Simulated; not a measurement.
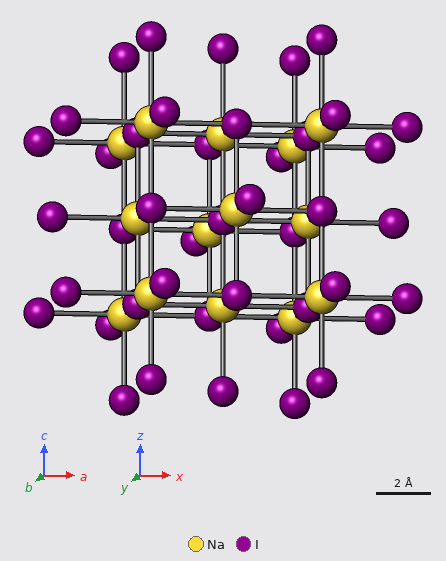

Energy scan for solid NaI (Fm-3m), in which the cell is strained equally along x and y and separately along z, with the atoms kept at their fractional coordinates. x, y and z are the Cartesian axes of the input. The picture shows the reference cell. A ball-and-stick model of the conventional cell (4 times the calculation's cell), seen along the b axis, with a slight tilt. Lengths and directions refer to the drawn axes.

Method: DFT r2SCAN, scalar-relativistic, plane waves, PAW. (plane-wave cutoff 500 eV; k-point mesh 6 × 6 × 6; occupations gaussian; smearing width 0.05 eV; no spin polarisation). Energies (free energies at the smearing named) are counted from the cell as listed in its source, which wasn't relaxed.

```
Na I
1.0
     0.00000    3.23640    3.23640
     3.23640    0.00000    3.23640
     3.23640    3.23640    0.00000
Na I
1 1
Direct
  0.00000 0.00000 0.00000
  0.50000 0.50000 0.50000
```

### Predict the energy profile on a grid with rows −0.030, −0.015, 0.000, 0.015, 0.030 and columns −0.030, −0.015, 0.000, 0.015, 0.030 (strain along x and y; strain along z).

Rows: strain along x and y; columns: strain along z; values in meV/atom.

```
        −0.030  −0.015  0.000  0.015  0.030
−0.030    14.4    10.1    8.0    7.6    8.6
−0.015     6.3     2.9    1.6    1.9    3.6
 0.000     3.2     0.6    0.0    1.1    3.5
 0.015     4.1     2.3    2.5    4.3    7.4
 0.030     8.4     7.4    8.3   10.8   14.6
```

In pairs of (strain along x and y; strain along z): the lowest computed point lies at (0.000, 0.000) (0.0 meV/atom), the highest at (0.030, 0.030) (14.6 meV/atom). The valley is tilted: raising the in-plane strain is made harder by raising the strain along z. Over the ranges scanned the energy rises more along the first axis, the in-plane strain. The pressure runs from −1.3 GPa at (0.030, 0.030) to 1.8 GPa at (−0.030, −0.030).

As a map, interpolated between the computed points (dots):

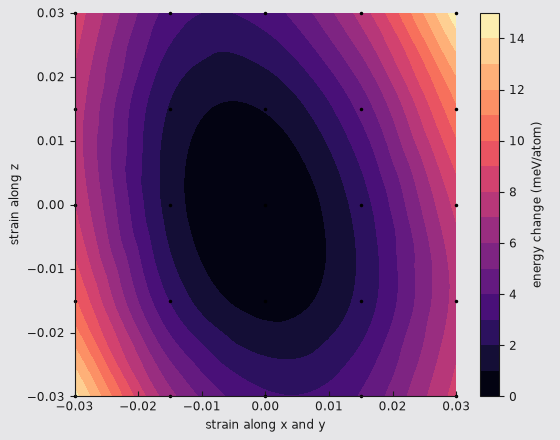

Run times: 23 of the runs behind this (r2SCAN single point; inputs of 2 atoms) needed 4.2 to 8.6 s of wall time each (median 6.9 s), on one thread of Arm Neoverse V1. Launch command: `dft run input.yaml --threads 1 --pin off --max-ram 2560MiB --backend cpu --events-out ev --progress --plain --runs-dir out`. The hosts were shared, and the program was a development build.
